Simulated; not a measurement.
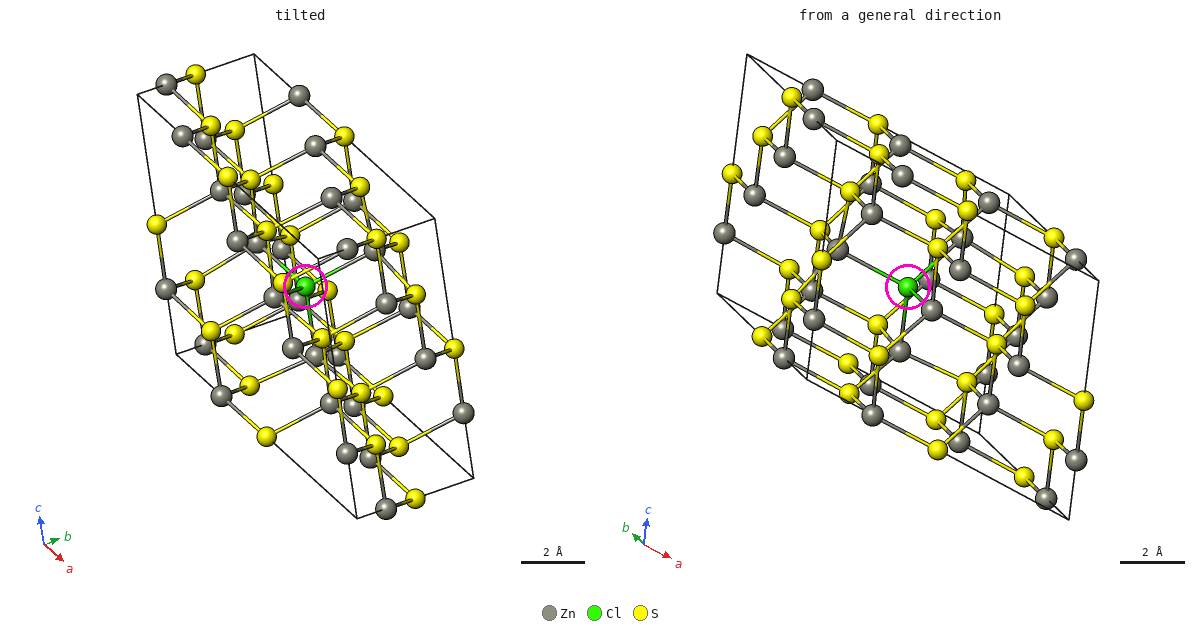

Ball-and-stick representation of a periodic structure, projected slightly off an axis and from a general direction. The frame is the supercell; atoms at its boundary are shown with their periodic copies. The host is ZnS, in a cell of 32 sites, and the cell carries a charge of -1. A ring marks the defect's site.

What imperfection does the supercell contain?

Chlorine on a sulfur site (a substitutional impurity). It is bonded to four Zn in a tetrahedral arrangement at about 2.5 Å.

The atoms were relaxed in the host's cell with the program, DFT PBE, scalar-relativistic, plane waves, PAW.

Run time: the PBE relaxation behind this (32 atoms in its input) took 81 s (wall time) on 4 threads of Arm Neoverse V2, with a peak memory of 2.3 GiB. The machine was shared, and the program was a development build.
